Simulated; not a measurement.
Take the following structure.

```cif
data_structure
_symmetry_space_group_name_H-M 'F m -3 m'
_symmetry_Int_Tables_number 225
_cell_length_a 6.2127
_cell_length_b 6.2127
_cell_length_c 6.2127
_cell_angle_alpha 90.000
_cell_angle_beta 90.000
_cell_angle_gamma 90.000
_cell_volume 239.80
loop_
_atom_site_label
_atom_site_type_symbol
_atom_site_symmetry_multiplicity
_atom_site_Wyckoff_symbol
_atom_site_fract_x
_atom_site_fract_y
_atom_site_fract_z
_atom_site_occupancy
Y1 Y 4 b 0.50000 0.00000 0.00000 1
Sb1 Sb 4 a 0.00000 0.00000 0.00000 1
```

> Interpret the file: composition, symmetry and coordination.

Its composition is YSb. The lattice is face-centred cubic and the space group Fm-3m (No. 225). Among the common structure types it is rock salt (NaCl type). In the cell are 4 Y, 4 Sb, which makes 4 formula units. Each Y atom is coordinated by six Sb in an octahedral arrangement at 3.11 Å. Sb is coordinated by six Y in an octahedral arrangement at 3.11 Å. The bonds build a three-dimensional framework.

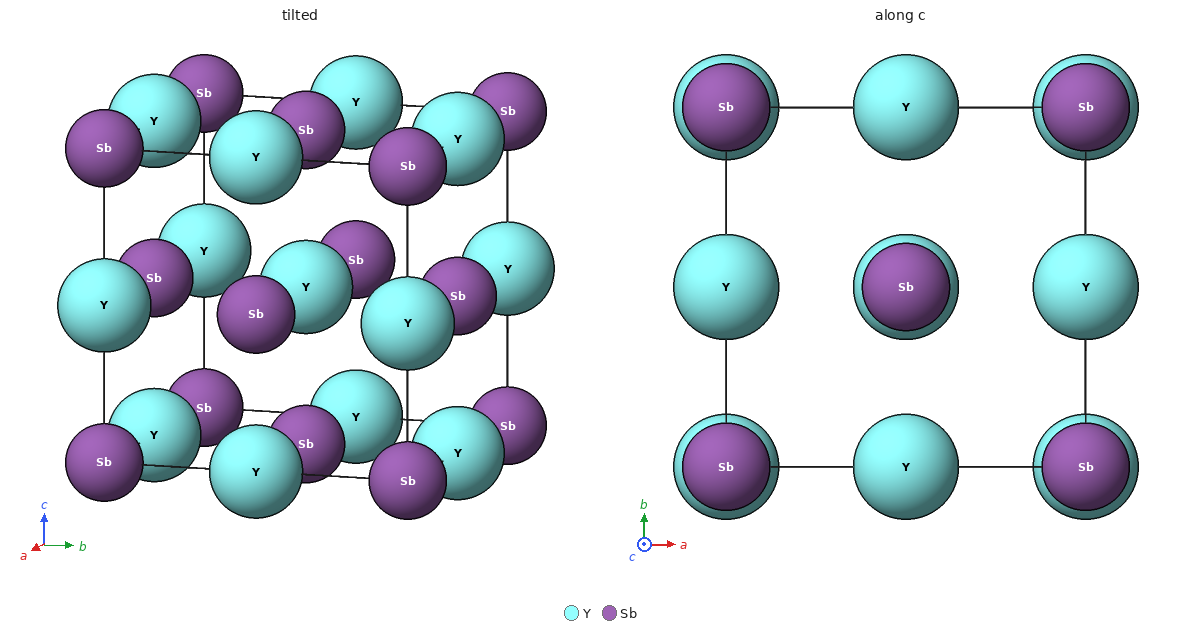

Spheres-only drawing of the structure, looking slightly off an axis and along the c axis. Thin lines show the conventional unit cell, with boundary atoms drawn in all their periodic places.

It goes back to a structure as deposited in the Crystallography Open Database. Earlier steps of the study, as a rule a relaxation of our own, may have changed the cell and positions, so they can lie some per cent off the listed ones. It went into a calculation with the program.

Run time: the PBE dynamics run behind this (16 atoms in its input) needed 1.8 min on 4 threads of Arm Neoverse V2, with a peak memory of 1.9 GiB. Launch command: `dft run input.yaml --threads 4 --pin off --max-ram 3686MiB --backend cpu --events-out ev --progress --plain --runs-dir out`. The host was shared, and the program was a development build.
